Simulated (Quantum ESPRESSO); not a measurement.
# CoSi (Pm-3m) in Quantum ESPRESSO: equation of state

How stiff is CoSi in PBE, and what volume does it want? The cell is scaled to several volumes.

Program: Quantum ESPRESSO 7.5. These are calculated values, not measurements. Logs are shortened: lines on timing, memory, paths and dates and some standing lists are left out, and cuts for length are marked.

### Step 1. Starting point

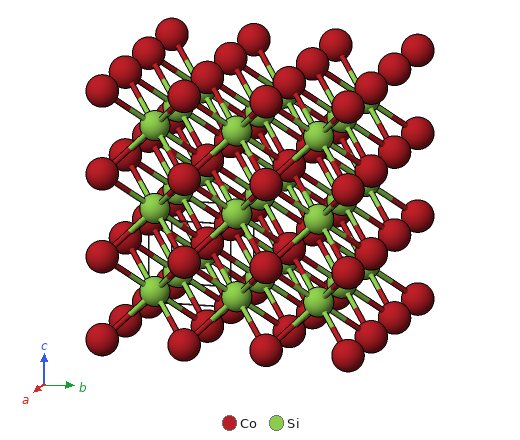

The structure, seen slightly off an axis (cobalt red, silicon green).

Measurements of this composition are mostly on another form, of space group No. 198.

### Step 2. Single point, PBE, collinear spin, ferromagnetic start, 10.11 Å³/atom

Input file pw.in:

```
&CONTROL
  calculation = 'scf'
  prefix = 'pwscf'
  outdir = './tmp'
  pseudo_dir = './pseudo'
  tprnfor = .true.
  tstress = .true.
  disk_io = 'nowf'
/
&SYSTEM
  ibrav = 0
  nat = 2
  ntyp = 2
  ecutwfc = 55
  ecutrho = 440
  nbnd = 20
  occupations = 'smearing'
  smearing = 'fd'
  degauss = 0.00367493
  nspin = 2
  starting_magnetization(1) = 0.1176
  starting_magnetization(2) = 0
/
&ELECTRONS
  conv_thr = 4d-10
  electron_maxstep = 120
  mixing_beta = 0.3
/
ATOMIC_SPECIES
Co    58.9332 Co_pbe_v1.2.uspp.F.UPF
Si    28.0850 Si.pbe-n-rrkjus_psl.1.0.0.UPF
CELL_PARAMETERS angstrom
   2.7245561501    0.0000000000    0.0000000000
   0.0000000000    2.7245561501    0.0000000000
   0.0000000000    0.0000000000    2.7245561501
ATOMIC_POSITIONS crystal
Co     0.0000000000    0.0000000000    0.0000000000
Si     0.5000000000    0.5000000000    0.5000000000
K_POINTS automatic
10 10 10 0 0 0
```

Potentials or basis: SSSP 1.3 efficiency PBE.

Command:

```
> OMP_NUM_THREADS=1 pw.x -in pw.in > pw.out
```

pw.out:

```text
This program is part of the open-source Quantum ESPRESSO suite
     for quantum simulation of materials; please cite
[... 6 lines left out ...]
     using ibrav=0 with symmetry is DISCOURAGED, use correct ibrav instead

     G-vector sticks info
     --------------------
     sticks:   dense  smooth     PW     G-vecs:    dense   smooth      PW
     Sum         933     465    145                21247     7497    1365

     Using Slab Decomposition

     bravais-lattice index     =            0
     lattice parameter (alat)  =       5.1487  a.u.
     unit-cell volume          =     136.4847 (a.u.)^3
     number of atoms/cell      =            2
     number of atomic types    =            2
     number of electrons       =        21.00
     number of Kohn-Sham states=           20
     kinetic-energy cutoff     =      55.0000  Ry
     charge density cutoff     =     440.0000  Ry
     scf convergence threshold =      4.0E-10
     mixing beta               =       0.3000
     number of iterations used =            8  plain     mixing
     Exchange-correlation= PBE
                           (   1   4   3   4   0   0   0)

     celldm(1)=   5.148665  celldm(2)=   0.000000  celldm(3)=   0.000000
     celldm(4)=   0.000000  celldm(5)=   0.000000  celldm(6)=   0.000000

     crystal axes: (cart. coord. in units of alat)
               a(1) = (   1.000000   0.000000   0.000000 )
               a(2) = (   0.000000   1.000000   0.000000 )
               a(3) = (   0.000000   0.000000   1.000000 )

     reciprocal axes: (cart. coord. in units 2 pi/alat)
               b(1) = (  1.000000  0.000000  0.000000 )
               b(2) = (  0.000000  1.000000  0.000000 )
               b(3) = (  0.000000  0.000000  1.000000 )

     PseudoPot. # 1 for Co read from file:
     Co_pbe_v1.2.uspp.F.UPF
     Pseudo is Ultrasoft + core correction, Zval = 17.0
     Generated by new atomic code, or converted to UPF format
     Using radial grid of  863 points,  6 beta functions with:
                l(1) =   0
                l(2) =   0
                l(3) =   1
                l(4) =   1
                l(5) =   2
                l(6) =   2
     Q(r) pseudized with  8 coefficients,  rinner =    1.200   1.200   1.200
                                                       1.200   1.200

     PseudoPot. # 2 for Si read from file:
     Si.pbe-n-rrkjus_psl.1.0.0.UPF
     Pseudo is Ultrasoft + core correction, Zval =  4.0
     Generated using "atomic" code by A. Dal Corso  v.5.1
     Using radial grid of 1141 points,  6 beta functions with:
                l(1) =   0
                l(2) =   0
                l(3) =   1
                l(4) =   1
                l(5) =   2
                l(6) =   2
     Q(r) pseudized with 0 coefficients

     atomic species   valence    mass     pseudopotential
     Co               17.00    58.93320     Co( 1.00)
     Si                4.00    28.08500     Si( 1.00)

     Starting magnetic structure
     atomic species   magnetization
     Co              0.118
     Si              0.000

     48 Sym. Ops., with inversion, found

   Cartesian axes

     site n.     atom                  positions (alat units)
         1        Co     tau(   1) = (   0.0000000   0.0000000   0.0000000  )
         2        Si     tau(   2) = (   0.5000000   0.5000000   0.5000000  )

     number of k points=    56  Fermi-Dirac smearing, width (Ry)=  0.0037
                       cart. coord. in units 2pi/alat
        k(    1) = (   0.0000000   0.0000000   0.0000000), wk =   0.0010000
        k(    2) = (   0.0000000   0.0000000   0.1000000), wk =   0.0060000
        k(    3) = (   0.0000000   0.0000000   0.2000000), wk =   0.0060000
        k(    4) = (   0.0000000   0.0000000   0.3000000), wk =   0.0060000
        k(    5) = (   0.0000000   0.0000000   0.4000000), wk =   0.0060000
        k(    6) = (   0.0000000   0.0000000  -0.5000000), wk =   0.0030000
[... 48 lines left out ...]
        k(   55) = (   0.4000000  -0.5000000  -0.5000000), wk =   0.0060000
        k(   56) = (  -0.5000000  -0.5000000  -0.5000000), wk =   0.0010000

     Dense  grid:    21247 G-vectors     FFT dimensions: (  36,  36,  36)

     Smooth grid:     7497 G-vectors     FFT dimensions: (  25,  25,  25)

     Check: negative core charge=   -0.000018
     Generating pointlists ...
     new r_m :   0.3572 (alat units)  1.8393 (a.u.) for type    1
     new r_m :   0.3572 (alat units)  1.8393 (a.u.) for type    2

     Initial potential from superposition of free atoms

     starting charge      19.9994, renormalised to      21.0000
     Starting wfcs are   17 randomized atomic wfcs +    3 random wfcs

     Self-consistent Calculation

     iteration #  1     ecut=    55.00 Ry     beta= 0.30
     Davidson diagonalization with overlap
     ethr =  1.00E-02,  avg # of iterations =  5.7

     total energy              =    -304.83224696 Ry
     estimated scf accuracy    <      15.09050836 Ry

     total magnetization       =     0.55 Bohr mag/cell
     absolute magnetization    =     0.68 Bohr mag/cell

     iteration #  2     ecut=    55.00 Ry     beta= 0.30
     Davidson diagonalization with overlap
     ethr =  1.00E-02,  avg # of iterations =  2.8

     total energy              =    -309.21006666 Ry
     estimated scf accuracy    <      10.82683195 Ry

     total magnetization       =     0.09 Bohr mag/cell
     absolute magnetization    =     0.12 Bohr mag/cell

     iteration #  3     ecut=    55.00 Ry     beta= 0.30
     Davidson diagonalization with overlap
     ethr =  1.00E-02,  avg # of iterations =  2.0

     total energy              =    -309.93560312 Ry
     estimated scf accuracy    <       0.57002073 Ry

     total magnetization       =     0.44 Bohr mag/cell
     absolute magnetization    =     0.56 Bohr mag/cell

     iteration #  4     ecut=    55.00 Ry     beta= 0.30
     Davidson diagonalization with overlap
     ethr =  2.71E-03,  avg # of iterations =  1.3

     total energy              =    -309.96649547 Ry
     estimated scf accuracy    <       0.06491066 Ry

     total magnetization       =     0.59 Bohr mag/cell
     absolute magnetization    =     0.72 Bohr mag/cell

     iteration #  5     ecut=    55.00 Ry     beta= 0.30
     Davidson diagonalization with overlap
     ethr =  3.09E-04,  avg # of iterations =  2.3

     total energy              =    -309.93454685 Ry
     estimated scf accuracy    <       0.14845904 Ry

     total magnetization       =     0.50 Bohr mag/cell
     absolute magnetization    =     0.59 Bohr mag/cell

     iteration #  6     ecut=    55.00 Ry     beta= 0.30
     Davidson diagonalization with overlap
     ethr =  3.09E-04,  avg # of iterations =  1.6

     total energy              =    -309.95709936 Ry
     estimated scf accuracy    <       0.02478604 Ry

     total magnetization       =     0.61 Bohr mag/cell
     absolute magnetization    =     0.69 Bohr mag/cell

     iteration #  7     ecut=    55.00 Ry     beta= 0.30
     Davidson diagonalization with overlap
     ethr =  1.18E-04,  avg # of iterations =  1.3

     total energy              =    -309.96061879 Ry
     estimated scf accuracy    <       0.00077582 Ry

     total magnetization       =     0.53 Bohr mag/cell
     absolute magnetization    =     0.60 Bohr mag/cell

     iteration #  8     ecut=    55.00 Ry     beta= 0.30
     Davidson diagonalization with overlap
     ethr =  3.69E-06,  avg # of iterations =  2.9

     total energy              =    -309.96046932 Ry
     estimated scf accuracy    <       0.00307293 Ry

     total magnetization       =     0.50 Bohr mag/cell
     absolute magnetization    =     0.55 Bohr mag/cell

     iteration #  9     ecut=    55.00 Ry     beta= 0.30
     Davidson diagonalization with overlap
     ethr =  3.69E-06,  avg # of iterations =  1.0

     total energy              =    -309.96046731 Ry
     estimated scf accuracy    <       0.00063215 Ry

     total magnetization       =     0.50 Bohr mag/cell
     absolute magnetization    =     0.54 Bohr mag/cell

     iteration # 10     ecut=    55.00 Ry     beta= 0.30
     Davidson diagonalization with overlap
     ethr =  3.01E-06,  avg # of iterations =  1.2

     total energy              =    -309.96053834 Ry
     estimated scf accuracy    <       0.00000867 Ry

     total magnetization       =     0.50 Bohr mag/cell
     absolute magnetization    =     0.53 Bohr mag/cell

     iteration # 11     ecut=    55.00 Ry     beta= 0.30
     Davidson diagonalization with overlap
     ethr =  4.13E-08,  avg # of iterations =  1.7

     total energy              =    -309.96054795 Ry
     estimated scf accuracy    <       0.00000726 Ry

     total magnetization       =     0.49 Bohr mag/cell
     absolute magnetization    =     0.52 Bohr mag/cell

     iteration # 12     ecut=    55.00 Ry     beta= 0.30
     Davidson diagonalization with overlap
     ethr =  3.46E-08,  avg # of iterations =  1.0

     total energy              =    -309.96054871 Ry
     estimated scf accuracy    <       0.00000014 Ry

     total magnetization       =     0.49 Bohr mag/cell
     absolute magnetization    =     0.51 Bohr mag/cell

     iteration # 13     ecut=    55.00 Ry     beta= 0.30
     Davidson diagonalization with overlap
     ethr =  6.66E-10,  avg # of iterations =  2.0

     total energy              =    -309.96054897 Ry
     estimated scf accuracy    <       0.00000051 Ry

     total magnetization       =     0.48 Bohr mag/cell
     absolute magnetization    =     0.51 Bohr mag/cell

     iteration # 14     ecut=    55.00 Ry     beta= 0.30
     Davidson diagonalization with overlap
     ethr =  6.66E-10,  avg # of iterations =  2.0

     total energy              =    -309.96054903 Ry
     estimated scf accuracy    <          9.5E-09 Ry

     total magnetization       =     0.48 Bohr mag/cell
     absolute magnetization    =     0.51 Bohr mag/cell

     iteration # 15     ecut=    55.00 Ry     beta= 0.30
     Davidson diagonalization with overlap
     ethr =  4.51E-11,  avg # of iterations =  2.1

     total energy              =    -309.96054905 Ry
     estimated scf accuracy    <          1.2E-09 Ry

     total magnetization       =     0.48 Bohr mag/cell
     absolute magnetization    =     0.51 Bohr mag/cell

     iteration # 16     ecut=    55.00 Ry     beta= 0.30
     Davidson diagonalization with overlap
     ethr =  5.82E-12,  avg # of iterations =  2.0

     total energy              =    -309.96054905 Ry
     estimated scf accuracy    <          8.9E-10 Ry

     total magnetization       =     0.48 Bohr mag/cell
     absolute magnetization    =     0.51 Bohr mag/cell

     iteration # 17     ecut=    55.00 Ry     beta= 0.30
     Davidson diagonalization with overlap
     ethr =  4.26E-12,  avg # of iterations =  1.1

     Magnetic moment per site  (integrated on atomic sphere of radius R)
     atom   1 (R=0.357)  charge= 15.5832  magn=  0.4905
     atom   2 (R=0.357)  charge=  1.9242  magn=  0.0032

     End of self-consistent calculation

     Number of k-points >= 100: set verbosity='high' to print the bands.

     the Fermi energy is    18.6524 ev

!    total energy              =    -309.96054905 Ry
     estimated scf accuracy    <          1.3E-10 Ry
     smearing contrib. (-TS)   =      -0.00115035 Ry
     internal energy E=F+TS    =    -309.95939869 Ry

     The total energy is F=E-TS. E is the sum of the following terms:
     one-electron contribution =    -191.73096492 Ry
     hartree contribution      =     110.23922925 Ry
     xc contribution           =     -39.20713909 Ry
     ewald contribution        =    -189.26052394 Ry

     total magnetization       =     0.48 Bohr mag/cell
     absolute magnetization    =     0.51 Bohr mag/cell

     convergence has been achieved in  17 iterations

     Forces acting on atoms (cartesian axes, Ry/au):

     atom    1 type  1   force =     0.00000000    0.00000000    0.00000000
     atom    2 type  2   force =     0.00000000    0.00000000    0.00000000

     Total force =     0.000000     Total SCF correction =     0.000000

     Computing stress (Cartesian axis) and pressure

          total   stress  (Ry/bohr**3)                   (kbar)     P=      155.66
   0.00105815   0.00000000   0.00000000          155.66        0.00        0.00
   0.00000000   0.00105815   0.00000000            0.00      155.66        0.00
   0.00000000   0.00000000   0.00105815            0.00        0.00      155.66

=------------------------------------------------------------------------------=
   JOB DONE.
=------------------------------------------------------------------------------=
```

Wall time 49 s (1 thread of AMD EPYC 7R43 (Zen 3), shared host); peak memory 0.15 GiB.

What came out:

| Property | Result |
| --- | --- |
| Free energy | -4217.2281 eV |
| Pressure | 15.6 GPa |
| Band gap on the k mesh | none (metal or under the smearing width) |
| Net moment | 0.48 μB per cell |
| Absolute moment | 0.51 μB per cell |
| Site moments | Co +0.49; Si +0.00 μB |
| Valence electrons inside the program's atomic spheres | Co 15.58; Si 1.92 |

(Continued in part 2 of 2.)
